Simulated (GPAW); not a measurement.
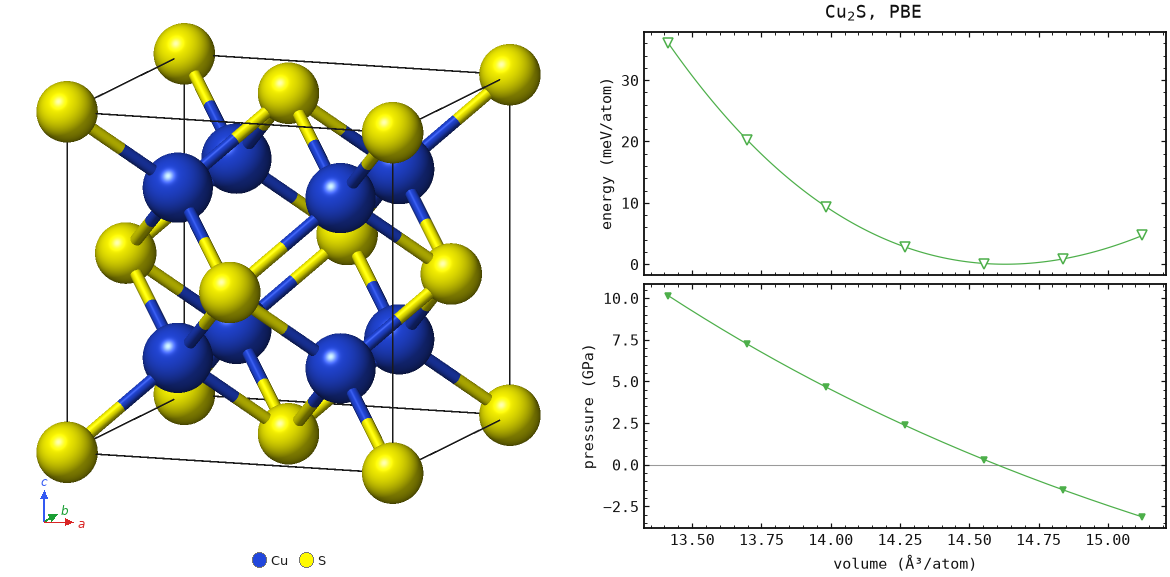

Computed with GPAW 26.7.0: PAW DFT in plane waves, on a grid or in atomic orbitals, no spin polarisation; energies at scaled volumes of the given cell, shape and fractions fixed, counted from the fit's minimum, third-order Birch-Murnaghan fit. Level: PBE.

- k mesh: 8×8×8
- occupations: Fermi–Dirac
- smearing width: 0.05 eV
- potentials: GPAW PAW data sets (gpaw data 1.2.1)
- wave cutoff: 600 eV
- program settings: basis pw

Cell as given: a = 3.927 Å, b = 3.927 Å, c = 3.927 Å, α = 60.00°, β = 60.00°, γ = 60.00°; 3 atoms.

Caption: Energy and pressure against volume for Cu₂S, space group Fm-3m (No. 225). The conventional cell is drawn beside the plot.

A third-order Birch–Murnaghan fit gives V0 = 14.63 Å³/atom, B0 = 95.8 GPa and B′ = 5.1. The energy is 36.08 meV/atom at volume 13.41 Å³/atom and 4.68 meV/atom at 15.13 Å³/atom; the lowest computed point is at volume 14.55 Å³/atom (0.11 meV/atom), in a single well. The pressure falls from 10.15 GPa at volume 13.41 Å³/atom to −3.14 GPa at 15.13 Å³/atom, and changes sign near 14.60 Å³/atom.

Run time: the PBE equation of state behind this (3 atoms in its input) took 3.4 min of wall time on one thread of Arm Neoverse V1. The host was shared with other jobs, which can slow a run.
